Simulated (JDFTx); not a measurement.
# Run report: Zr, geometry relaxation (part 2 of 2)

The same run, continued: Zr (Im-3m, 1 atom in the cell); Kohn-Sham DFT of a periodic cell, PBE, PseudoDojo-SR-PBE-0.5-stringent, no spin polarisation (JDFTx 1.7.0 (patched build)); cutoff 897.98 eV, 10×10×10 k-mesh, fermi-dirac of 0.05 eV. The structure derives from an entry of the Crystallography Open Database.

Geometry of the input (Å; fractional positions):
```
-1.8100  1.8100  1.8100
1.8100  -1.8100  1.8100
1.8100  1.8100  -1.8100
Zr 0.0000  0.0000  0.0000
```

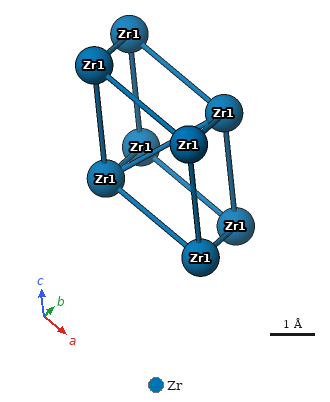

**Figure 1.** The geometry at step 2 of the log (ball-and-stick view of the cell of the calculation, seen slightly off an axis; atoms are numbered from 1 in the order of the input).

### The program's output, continued
```
-------- Electronic minimization -----------
Will mix electronic density at each iteration.
	FillingsUpdate:  mu: +0.502310060  nElectrons: 12.000000
	FillingsUpdate:  mu: +0.522943355  nElectrons: 12.000000
SCF: Cycle:  0   F: -47.368011328130947   dF: -6.305e-04   |Residual|: 3.551e-03   |deigs|: 7.580e-04
	FillingsUpdate:  mu: +0.523219903  nElectrons: 12.000000
SCF: Cycle:  1   F: -47.368015632480692   dF: -4.304e-06   |Residual|: 1.904e-03   |deigs|: 5.152e-04
	FillingsUpdate:  mu: +0.523502667  nElectrons: 12.000000
SCF: Cycle:  2   F: -47.368016780318740   dF: -1.148e-06   |Residual|: 3.040e-04   |deigs|: 5.128e-04
	FillingsUpdate:  mu: +0.523438893  nElectrons: 12.000000
SCF: Cycle:  3   F: -47.368016847410793   dF: -6.709e-08   |Residual|: 1.629e-04   |deigs|: 1.476e-04
	FillingsUpdate:  mu: +0.523465963  nElectrons: 12.000000
SCF: Cycle:  4   F: -47.368016875117625   dF: -2.771e-08   |Residual|: 3.115e-05   |deigs|: 5.704e-05
	FillingsUpdate:  mu: +0.523471757  nElectrons: 12.000000
SCF: Cycle:  5   F: -47.368016877944427   dF: -2.827e-09   |Residual|: 1.284e-05   |deigs|: 1.447e-05
	FillingsUpdate:  mu: +0.523471054  nElectrons: 12.000000
SCF: Cycle:  6   F: -47.368016878441871   dF: -4.974e-10   |Residual|: 5.955e-06   |deigs|: 5.837e-06
	FillingsUpdate:  mu: +0.523469590  nElectrons: 12.000000
SCF: Cycle:  7   F: -47.368016878558301   dF: -1.164e-10   |Residual|: 3.192e-06   |deigs|: 7.034e-06
SCF: Converged (|Delta E|<1.000000e-09 for 2 iters).

Setting wave functions to eigenvectors of Hamiltonian
# Lattice vectors:
R =
[     -3.37408      3.37408      3.37408  ]
[      3.37408     -3.37408      3.37408  ]
[      3.37408      3.37408     -3.37408  ]
unit cell volume = 153.648

# Strain tensor in Cartesian coordinates:
[   -0.0135423            0            0  ]
[            0   -0.0135423            0  ]
[            0            0   -0.0135423  ]

# Stress tensor in Cartesian coordinates [Eh/a0^3]:
[  1.99407e-06            0            0  ]
[            0  1.99407e-06            0  ]
[            0            0  1.99407e-06  ]

# Ionic positions in lattice coordinates:
ion Zr   0.000000000000000   0.000000000000000   0.000000000000000 1

# Forces in Cartesian coordinates:
force Zr   0.000000000000000   0.000000000000000   0.000000000000000 1

# Energy components:
   Eewald =      -38.8290271798187092
       EH =        6.7506697031142560
     Eloc =      -28.2960661120228494
      Enl =        5.2886631281934022
      Exc =      -10.0269843950995714
 Exc_core =        3.2502818498866821
       KE =       14.4949963788900966
-------------------------------------
     Etot =      -47.3674666268566966
       TS =        0.0005502517016041
-------------------------------------
        F =      -47.3680168785583007

LatticeMinimize: Iter:   2  F: -47.368016878558301  |grad|_K:  9.774e-05  alpha:  1.000e+00  linmin: -1.000e+00

#--- Lowdin population analysis ---
# oxidation-state Zr +0.053

-------- Electronic minimization -----------
Will mix electronic density at each iteration.
	FillingsUpdate:  mu: +0.523469590  nElectrons: 12.000000
	FillingsUpdate:  mu: +0.523857088  nElectrons: 12.000000
SCF: Cycle:  0   F: -47.368016962160183   dF: -2.073e-07   |Residual|: 5.576e-05   |deigs|: 4.541e-06
	FillingsUpdate:  mu: +0.523861325  nElectrons: 12.000000
SCF: Cycle:  1   F: -47.368016972684984   dF: -1.052e-08   |Residual|: 3.588e-05   |deigs|: 9.432e-06
	FillingsUpdate:  mu: +0.523867862  nElectrons: 12.000000
SCF: Cycle:  2   F: -47.368016973443432   dF: -7.584e-10   |Residual|: 9.289e-06   |deigs|: 1.198e-05
	FillingsUpdate:  mu: +0.523865632  nElectrons: 12.000000
SCF: Cycle:  3   F: -47.368016973575799   dF: -1.324e-10   |Residual|: 5.714e-06   |deigs|: 5.702e-06
SCF: Converged (|Delta E|<1.000000e-09 for 2 iters).

Setting wave functions to eigenvectors of Hamiltonian
# Lattice vectors:
R =
[     -3.37334      3.37334      3.37334  ]
[      3.37334     -3.37334      3.37334  ]
[      3.37334      3.37334     -3.37334  ]
unit cell volume = 153.547

# Strain tensor in Cartesian coordinates:
[   -0.0137591            0            0  ]
[            0   -0.0137591            0  ]
[            0            0   -0.0137591  ]

# Stress tensor in Cartesian coordinates [Eh/a0^3]:
[  1.09907e-07            0            0  ]
[            0  1.09907e-07            0  ]
[            0            0  1.09907e-07  ]

# Ionic positions in lattice coordinates:
ion Zr   0.000000000000000   0.000000000000000   0.000000000000000 1

# Forces in Cartesian coordinates:
force Zr  -0.000000000000000  -0.000000000000000  -0.000000000000000 1

# Energy components:
   Eewald =      -38.8375636452186299
       EH =        6.7473757614618810
     Eloc =      -28.2847606406258727
      Enl =        5.2886487695784874
      Exc =      -10.0272839064560486
 Exc_core =        3.2502818574909775
       KE =       14.4958339432741479
-------------------------------------
     Etot =      -47.3674678604950543
       TS =        0.0005491130807437
-------------------------------------
        F =      -47.3680169735757985

LatticeMinimize: Iter:   3  F: -47.368016973575799  |grad|_K:  5.383e-06  alpha:  1.000e+00  linmin: -1.000e+00

#--- Lowdin population analysis ---
# oxidation-state Zr +0.053

-------- Electronic minimization -----------
Will mix electronic density at each iteration.
	FillingsUpdate:  mu: +0.523865632  nElectrons: 12.000000
	FillingsUpdate:  mu: +0.523887294  nElectrons: 12.000000
SCF: Cycle:  0   F: -47.368016972616260   dF: -1.162e-10   |Residual|: 2.225e-06   |deigs|: 2.764e-06
	FillingsUpdate:  mu: +0.523887402  nElectrons: 12.000000
SCF: Cycle:  1   F: -47.368016973149622   dF: -5.334e-10   |Residual|: 1.845e-06   |deigs|: 3.261e-06
SCF: Converged (|Delta E|<1.000000e-09 for 2 iters).

Setting wave functions to eigenvectors of Hamiltonian
LatticeMinimize: 	Wolfe criterion not satisfied: alpha: 1  (E-E0)/|gdotd0|: 0.722773  gdotd/gdotd0: -1.1276 (taking cubic step)

-------- Electronic minimization -----------
Will mix electronic density at each iteration.
	FillingsUpdate:  mu: +0.523887402  nElectrons: 12.000000
	FillingsUpdate:  mu: +0.523870826  nElectrons: 12.000000
SCF: Cycle:  0   F: -47.368016973252054   dF: -8.575e-11   |Residual|: 2.170e-06   |deigs|: 1.483e-06
	FillingsUpdate:  mu: +0.523870682  nElectrons: 12.000000
SCF: Cycle:  1   F: -47.368016973560955   dF: -3.089e-10   |Residual|: 1.668e-06   |deigs|: 2.713e-06
SCF: Converged (|Delta E|<1.000000e-09 for 2 iters).

Setting wave functions to eigenvectors of Hamiltonian
LatticeMinimize: 	Wolfe criterion not satisfied: alpha: 0.187225  (E-E0)/|gdotd0|: 0.0251734  gdotd/gdotd0: -0.797861 (taking cubic step)

-------- Electronic minimization -----------
Will mix electronic density at each iteration.
	FillingsUpdate:  mu: +0.523870682  nElectrons: 12.000000
	FillingsUpdate:  mu: +0.523867957  nElectrons: 12.000000
SCF: Cycle:  0   F: -47.368016973580637   dF: +3.126e-13   |Residual|: 2.194e-07   |deigs|: 1.248e-06
	FillingsUpdate:  mu: +0.523867957  nElectrons: 12.000000
SCF: Cycle:  1   F: -47.368016973590223   dF: -9.585e-12   |Residual|: 3.390e-07   |deigs|: 2.242e-06
	FillingsUpdate:  mu: +0.523867952  nElectrons: 12.000000
SCF: Cycle:  2   F: -47.368016973589157   dF: +1.066e-12   |Residual|: 3.734e-07   |deigs|: 1.061e-06
	FillingsUpdate:  mu: +0.523867999  nElectrons: 12.000000
SCF: Cycle:  3   F: -47.368016973592560   dF: -3.403e-12   |Residual|: 3.896e-08   |deigs|: 9.859e-07
	FillingsUpdate:  mu: +0.523868003  nElectrons: 12.000000
SCF: Cycle:  4   F: -47.368016973590031   dF: +2.530e-12   |Residual|: 4.684e-08   |deigs|: 9.344e-07
SCF: Converged (|Residual|<1.000000e-07 for 2 iters).

Setting wave functions to eigenvectors of Hamiltonian
# Lattice vectors:
R =
[     -3.37334      3.37334      3.37334  ]
[      3.37334     -3.37334      3.37334  ]
[      3.37334      3.37334     -3.37334  ]
unit cell volume = 153.547

# Strain tensor in Cartesian coordinates:
[   -0.0137599            0            0  ]
[            0   -0.0137599            0  ]
[            0            0   -0.0137599  ]

# Stress tensor in Cartesian coordinates [Eh/a0^3]:
[ -4.48135e-08            0            0  ]
[            0 -4.48135e-08            0  ]
[            0            0 -4.48135e-08  ]

# Ionic positions in lattice coordinates:
ion Zr   0.000000000000000   0.000000000000000   0.000000000000000 1

# Forces in Cartesian coordinates:
force Zr   0.000000000000000   0.000000000000000   0.000000000000000 1

# Energy components:
   Eewald =      -38.8375951947729234
       EH =        6.7473551118526753
     Eloc =      -28.2847016647006200
      Enl =        5.2886473147008122
      Exc =      -10.0272831660406929
 Exc_core =        3.2502818575242420
       KE =       14.4958278836028622
-------------------------------------
     Etot =      -47.3674678578336383
       TS =        0.0005491157563909
-------------------------------------
        F =      -47.3680169735900307

LatticeMinimize: Iter:   4  F: -47.368016973590031  |grad|_K:  2.195e-06  alpha:  6.974e-02  linmin:  1.000e+00
LatticeMinimize: Converged (|Delta F|<1.000000e-06 for 2 iters).

#--- Lowdin population analysis ---
# oxidation-state Zr +0.053

Dumping 'run.eigStats' ...
	eMin: -1.257964 at state 0 ( [ +0.000000 +0.000000 +0.000000 ] spin 0 )
	HOMO: +0.522293 at state 10 ( [ +0.000000 +0.200000 +0.200000 ] spin 0 )
	mu  : +0.523868
	LUMO: +0.524702 at state 7 ( [ +0.000000 +0.100000 +0.200000 ] spin 0 )
	eMax: +1.038572 at state 14 ( [ +0.100000 +0.100000 +0.100000 ] spin 0 )
	HOMO-LUMO gap: +0.002409
	Optical gap  : +0.014510 at state 28 ( [ +0.100000 +0.500000 -0.400000 ] spin 0 )
Done!
```

### Trajectory as extended XYZ (Å, eV, eV/Å), 5 frames, from step=0 to step=4
```
1
Lattice="-1.8100 1.8100 1.8100 1.8100 -1.8100 1.8100 1.8100 1.8100 -1.8100" Properties=species:S:1:pos:R:3:forces:R:3 step=0 energy=-1288.93915
Zr    0.0000    0.0000    0.0000    0.0000   0.0000   0.0000
1
Lattice="-1.8067 1.8067 1.8067 1.8067 -1.8067 1.8067 1.8067 1.8067 -1.8067" Properties=species:S:1:pos:R:3:forces:R:3 step=1 energy=-1288.94167
Zr    0.0000    0.0000    0.0000    0.0000   0.0000   0.0000
1
Lattice="-1.7855 1.7855 1.7855 1.7855 -1.7855 1.7855 1.7855 1.7855 -1.7855" Properties=species:S:1:pos:R:3:forces:R:3 step=2 energy=-1288.94940
Zr    0.0000    0.0000    0.0000    0.0000   0.0000   0.0000
1
Lattice="-1.7851 1.7851 1.7851 1.7851 -1.7851 1.7851 1.7851 1.7851 -1.7851" Properties=species:S:1:pos:R:3:forces:R:3 step=3 energy=-1288.94941
Zr    0.0000    0.0000    0.0000    0.0000   0.0000   0.0000
1
Lattice="-1.7851 1.7851 1.7851 1.7851 -1.7851 1.7851 1.7851 1.7851 -1.7851" Properties=species:S:1:pos:R:3:forces:R:3 step=4 energy=-1288.94941
Zr    0.0000    0.0000    0.0000    0.0000   0.0000   0.0000
```

### Key numbers

- outcome: converged
- space group (tolerance 0.01 Å): Im-3m (229)
- electrons treated: 12
- free energy: −1288.9494 eV
- Fermi energy: 14.255 eV
- gap on the k-point mesh: none (metallic)
- pressure: 0.00 GPa
- final volume: 22.75 Å³
- largest force (length of the vector) at the end: under 0.001 eV/Å
- final cell: a = 3.092 Å, b = 3.092 Å, c = 3.092 Å, α = 109.47°, β = 109.47°, γ = 109.47°
- hardware: 1 thread of Arm Neoverse V1, 24 GiB of memory available, shared host
